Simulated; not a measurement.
## Electronic structure of ZrO2 in real space

Input file:

```
crystal:
  lattice:
    - [2.5195454677, 2.5195454677, 0.0]
    - [-2.5195454677, 2.5195454677, 0.0]
    - [0.0, 0.0, 5.161870816]
  atoms:
    - { symbol: Zr, position: [0.0, 0.0, 0.0] }
    - { symbol: Zr, position: [0.5, 0.5, 0.5] }
    - { symbol: O, position: [0.0, 0.5, 0.75] }
    - { symbol: O, position: [0.5, 0.0, 0.75] }
    - { symbol: O, position: [0.5, 0.0, 0.25] }
    - { symbol: O, position: [0.0, 0.5, 0.25] }
basis:
  ecutwfc: 420
kpoints:
  mp_grid: { grid: [6, 6, 6] }
hamiltonian:
  xc: pbe
scf:
  occupations: { method: gaussian, width: 0.02 }
output:
  forces: true
  stress: true
  eigenvalues: true
  write_density: true
  write_potential: true
  elf: true
  volumetric_format: npy
relax:
  adjacent_minimum: "off"
  f_tol: 0.008
  max_steps: 40
  cell: { stress_tol: 0.015, fix: [a, b, gamma] }
```

Run with:

```sh
dft run input.yaml --threads 1 --pin off --max-ram 2560MiB --backend cpu --events-out ev --progress --plain --runs-dir out
```

Below, planes, directions and counts refer to the conventional cell (a = 3.56 Å, b = 3.56 Å, c = 5.15 Å, α = 90.00°, β = 90.00°, γ = 90.00°).

The fields are those of the run's last geometry, not of the input's.

Space group I4/mmm; a structure from a database of computed crystals, not necessarily the ambient phase; changed on purpose from its base cell (biaxial strain in the a-b plane, c and atoms relaxed: -1.5 %); computed pressure about 6 GPa in this cell.

Theory: DFT PBE, scalar-relativistic, plane waves, PAW.

In a PAW calculation such maps are meaningful between the atoms, not at the nuclei.

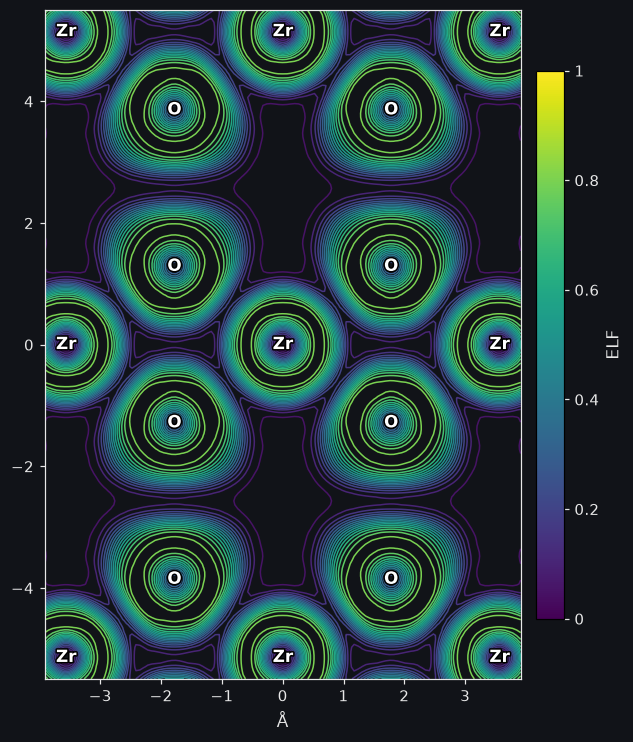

Figure 1. ELF on the (100) plane of the conventional cell.

Question: What do the fields say about this system?

Answer: The plane passes through Zr and O nuclei.
Zr–O (2.20 Å): the ELF peaks at about 0.85 in the valence shell of O, 0.6 Å from its nucleus, and drops to about 0.20 between the two atoms; no shared electron pair shows on this line.
The features right at Zr lie inside the PAW spheres, where the map follows smoothed inner orbitals and isn't to be read closely.

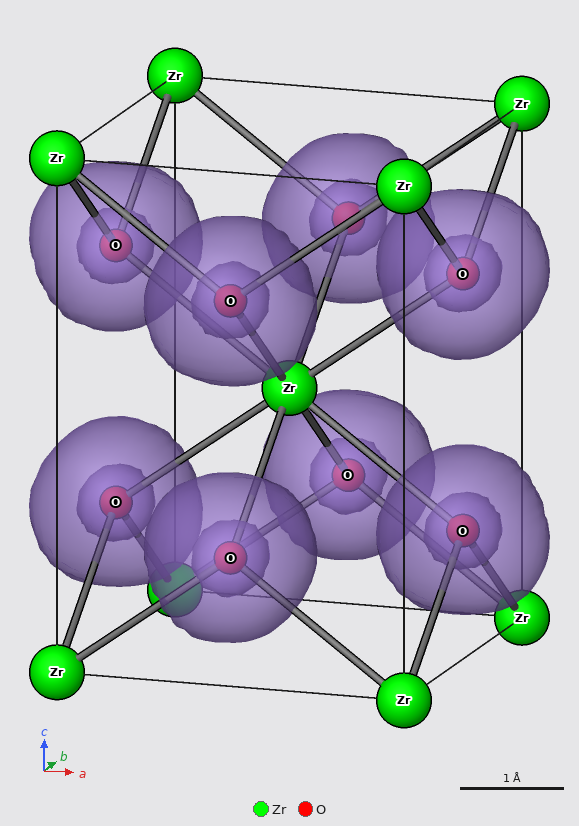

Figure 2. Isosurface of the ELF at 0.7 (purple), seen slightly off an axis. Core shells and regions of very low density are left out. Sticks mark near contacts.

Question: What do the ELF domains correspond to?

Answer: The surface consists of four regions wrapped around O (the valence shell of each), counted in one cell of 6 atoms. Regions shared between cells count once.

Question: Does the calculation give a band gap?

Answer: It is gapped, with a Kohn–Sham gap of 3.2 eV on the k-point mesh, an upper bound to the gap of this method.

Cost: the PBE cell relaxation behind this (6 atoms in its input) took 19 s of wall time on one thread of Intel Xeon Platinum 8488C (Sapphire Rapids), with a peak memory of 0.44 GiB. The host was shared with other jobs. The program was a development build.
